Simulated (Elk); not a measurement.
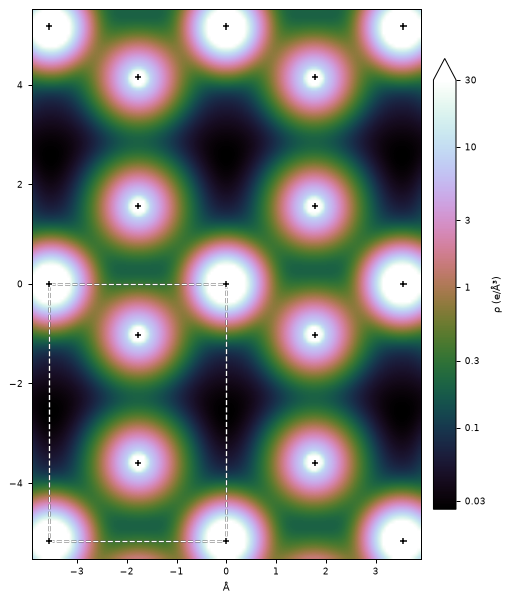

The electron density on a plane through atoms (crosses mark nuclei in the plane).

These are results of Kohn-Sham DFT of a periodic cell, PBEsol, APW+lo converged in Elk 11.2.3 (patched build), not measurements.

Candidates:
A. CsPbCl3, a = 5.61 Å, b = 5.61 Å, c = 5.61 Å, α = 90.00°, β = 90.00°, γ = 90.00°. Space group Pm-3m.
B. HfO2, a = 3.56 Å, b = 3.56 Å, c = 5.17 Å, α = 90.00°, β = 90.00°, γ = 90.00°. Space group P4₂/nmc; a cell that goes back to a database of computed crystals (as listed there, or changed since), not necessarily the ambient phase.
C. Zn, a = 2.67 Å, b = 2.67 Å, c = 4.97 Å, α = 90.00°, β = 90.00°, γ = 120.00°. Space group P6₃/mmc.

Q: Which candidate gave the map?

A: Candidate B: HfO2 on the (100) plane of the conventional cell, which holds Hf and O. Hf–O (2.05 Å): ρ is about 0.77 e/Å³ halfway. Hf–O (2.37 Å): ρ is about 0.35 e/Å³ halfway.

Time and hardware: 3 timed runs behind this (PBEsol single point; inputs of 2 to 6 atoms) needed 80 s to 27 min of wall time each, on 4 to 8 threads of various Arm Neoverse and Intel Xeon processors. Launch command of the longest: `OMP_NUM_THREADS=8 elk`. The hosts were shared with other jobs, which can slow a run.
